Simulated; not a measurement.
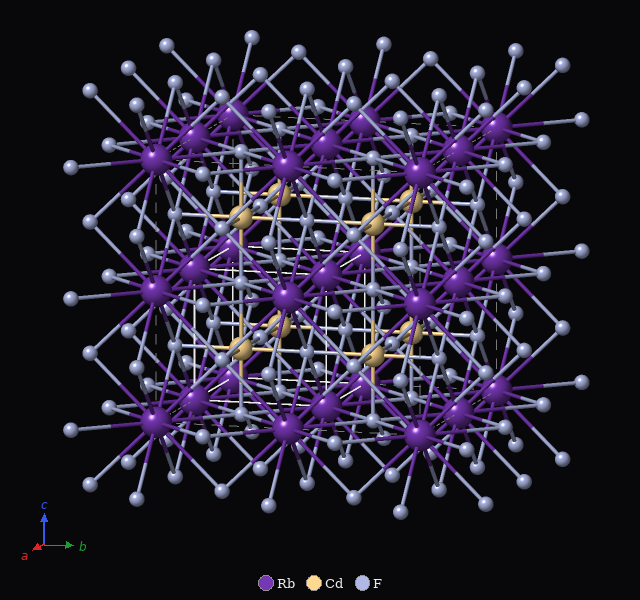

The image is a ball-and-stick drawing of a crystal, viewed slightly off an axis. The drawing covers 2×2×2 cells, and the solid lines enclose one conventional unit cell. Some neighbours outside the box are added.

RbCdF₃, space group P4/mmm (No. 123), a = 4.42 Å, b = 4.42 Å, c = 4.29 Å, α = 90.00°, β = 90.00°, γ = 90.00°.

Level of theory and settings: DFT PBE, scalar-relativistic, plane waves, PAW, E_cut = 420 eV, Brillouin-zone sampling on a 6×6×6 mesh, Gaussian smearing of 0.05 eV, no spin polarisation.

### What is the band gap, if any?

An insulator at this level, with a gap of 3.16 eV on the k-mesh (the true edges may lie between mesh points, so the gap can be somewhat smaller).

### Would the cell expand or shrink if it could?

The computed pressure is 5.1 GPa (compressed: it would expand). The stress isn't hydrostatic: its largest component is 7.2 GPa in size.

The initial geometry was a structure listed in the Materials Project. The cell was then strained or its atoms displaced on purpose. It was the input of a calculation with the program.

At this level of theory the cell isn't at rest (compressed, at 5 GPa), so its distances can differ from those at equilibrium, the more so the softer the solid.

Run time: the PBE single point behind this (5 atoms in its input) took 6.1 s (wall time) on one thread (processor not recorded). The program was a development build.
